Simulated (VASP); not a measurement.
This input was run:

INCAR:
```
PREC = Accurate
ENCUT = 520
EDIFF = 1E-6
ISMEAR = -1
SIGMA = 0.05
LREAL = F
LASPH = T
NELM = 80
ALGO = Fast
ISIF = 2
LWAVE = F
LCHARG = F
GGA = RP
NBANDS = 36
```

KPOINTS:
```
Automatic mesh
0
Gamma
  5 5 5
```

POSCAR:
```
MgGeP2
1.0
   -2.8796417686      2.8796417686      5.3120331278
    2.8796417686     -2.8796417686      5.3120331278
    2.8796417686      2.8796417686     -5.3120331278
Ge P Mg
2 4 2
Direct
    0.7500000000      0.2500000000      0.5000000000
    0.0000000000      0.0000000000      0.0000000000
    0.6554368600      0.1250000000      0.0304368600
    0.0945631400      0.6250000000      0.9695631400
    0.3750000000      0.3445631400      0.4695631400
    0.8750000000      0.9054368600      0.5304368600
    0.2500000000      0.7500000000      0.5000000000
    0.5000000000      0.5000000000      0.0000000000
```

KPOINTS_OPT:
```
path GXYSGZS1NPY1Z,XP
15
line-mode
reciprocal
 0.0000000000  0.0000000000  0.0000000000  G
 0.0000000000  0.0000000000  0.5000000000  X

 0.0000000000  0.0000000000  0.5000000000  X
-0.1469350426  0.1469350426  0.5000000000  Y

-0.1469350426  0.1469350426  0.5000000000  Y
-0.3234675213  0.3234675213  0.3234675213  S

-0.3234675213  0.3234675213  0.3234675213  S
 0.0000000000  0.0000000000  0.0000000000  G

 0.0000000000  0.0000000000  0.0000000000  G
 0.5000000000  0.5000000000 -0.5000000000  Z

 0.5000000000  0.5000000000 -0.5000000000  Z
 0.3234675213  0.6765324787 -0.3234675213  S1

 0.3234675213  0.6765324787 -0.3234675213  S1
 0.0000000000  0.5000000000  0.0000000000  N

 0.0000000000  0.5000000000  0.0000000000  N
 0.2500000000  0.2500000000  0.2500000000  P

 0.2500000000  0.2500000000  0.2500000000  P
 0.5000000000  0.5000000000 -0.1469350426  Y1

 0.5000000000  0.5000000000 -0.1469350426  Y1
 0.5000000000  0.5000000000 -0.5000000000  Z

 0.0000000000  0.0000000000  0.5000000000  X
 0.2500000000  0.2500000000  0.2500000000  P
```

System: chalcopyrite-type MgGeP2, space group I-42d, 8 atoms in the primitive cell.

VASP 6.6.1; RPBE, VASP PAW PBE potentials, release 64 (Ge_d, P, Mg), no spin polarisation, no spin-orbit coupling, 5×5×5 k mesh, 520 eV cutoff, Fermi-Dirac smearing of 0.05 eV.

Predict the main features of the band structure. The path is Γ–X–Y–Σ–Γ–Z–Σ1–N–P–Y1–Z|X–P.

The bands leave a gap. The gap along this path is 1.57 eV and direct: both edges lie at Γ. At Z the lowest conduction band lies only 0.06 eV higher. The top valence level at Γ is a single band, not degenerate (spin aside). The top valence band spans 0.8 eV and the lowest conduction band 1.0 eV. The direct gaps are 2.92 eV at P, 3.20 eV at N and 2.72 eV at Y1.

The PAW data sets were made with another functional. Spin-orbit coupling is left out, which matters for Ge. LDA, GGA and most meta-GGA functionals understate gaps. The cell is at 3 GPa in this functional. The cell comes from a database of computed structures, and whether it is the stable form of this composition wasn't checked. In reduced coordinates of the cell that was run, X is (0, 0, 0.5), Y is (−0.147, 0.147, 0.5), Σ is (−0.323, 0.323, 0.323), Z is (0.5, 0.5, −0.5), Σ1 is (0.323, 0.677, −0.323), N is (0, 0.5, 0), P is (0.25, 0.25, 0.25) and Y1 is (0.5, 0.5, −0.147).

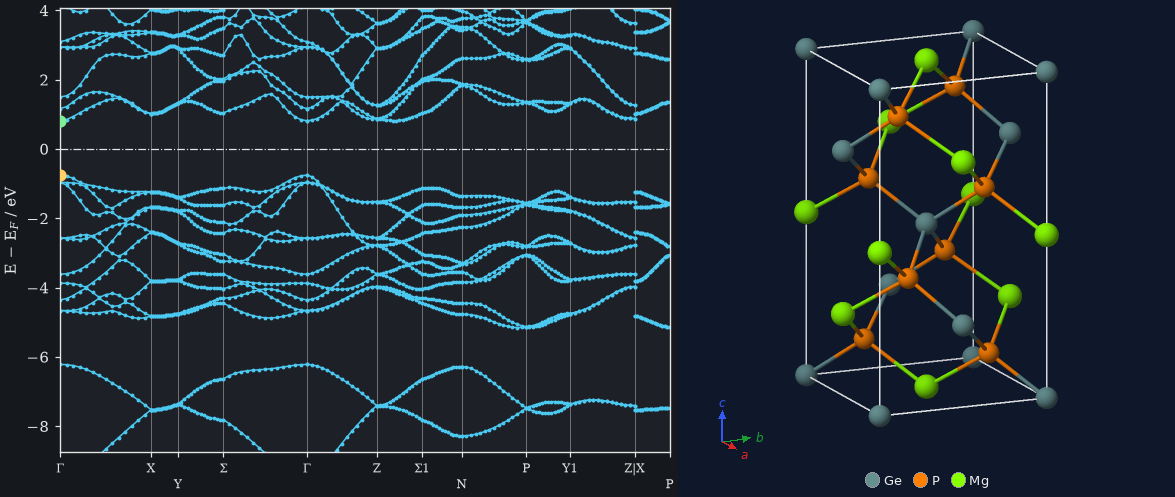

Band structure, beside the structure. Energies are counted from the Fermi level.

Timing: the RPBE band structure behind this (8 atoms in its input) took 14 min on one MPI rank of Intel Xeon 6975P-C (Granite Rapids). The command was `mpirun -np 1 vasp_std > vasp.out`. The host was shared, so the time is rough.
